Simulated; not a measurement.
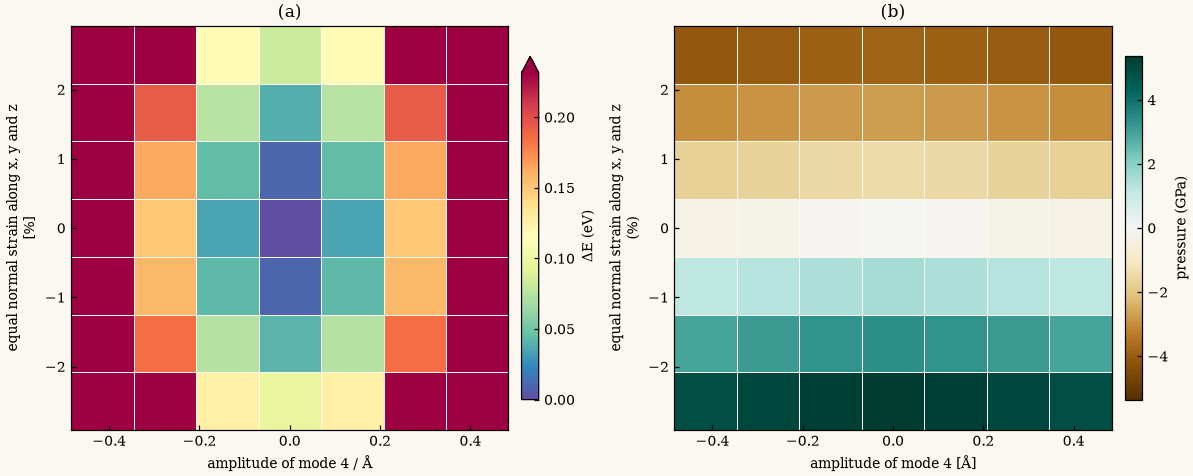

MgSe (Fm-3m, No. 225; 4 atoms in the cell). The energy is mapped over a normal mode and a strain (zone-centre modes of the 4-atom cell of this scan, which folds in the wave vector (0, 1/2, 1/2) of the primitive cell) (x, y and z along the cube axes). The first coordinate is: amplitude of mode 4 (78 cm⁻¹), largest displacement in the unstrained cell; the second: equal normal strain along x, y and z. Nothing is relaxed (the pattern is fixed in fractional coordinates). The scan uses a 7 × 7 grid; 28 points were computed and 21 follow by symmetry. Points are written as (first, second). Energies are in eV per cell, from the lowest grid point. Theory: DFT PBE, scalar-relativistic, plane waves, PAW. Settings: cutoff 520 eV, k-mesh 8×8×6 in the order of the run's cell vectors, gaussian smearing 0.05 eV, no spin polarisation.

Panel (a) is the energy and panel (b) the computed pressure on the same grid.

In the figure: one coloured cell a grid point, one colour for all values above the top of the scale.

Question: How does the pressure vary over the map, and what is it at the lowest grid point?

Answer: It runs from −4.1 GPa at (−0.415 Å, 2.50 %) to 5.4 GPa at (0.000 Å, −2.50 %). At the lowest grid point, (0.000 Å, 0.00 %), it is 0.0 GPa.

Timing: the run behind this (4 atoms in its input) took 12 min of wall time on one thread of Arm Neoverse N1. Launch command: `dft run input.yaml --threads 1 --pin off --max-ram 2048MiB --backend cpu --events-out ev --progress --plain --runs-dir out`. The host was shared with other jobs. The program was a development build.
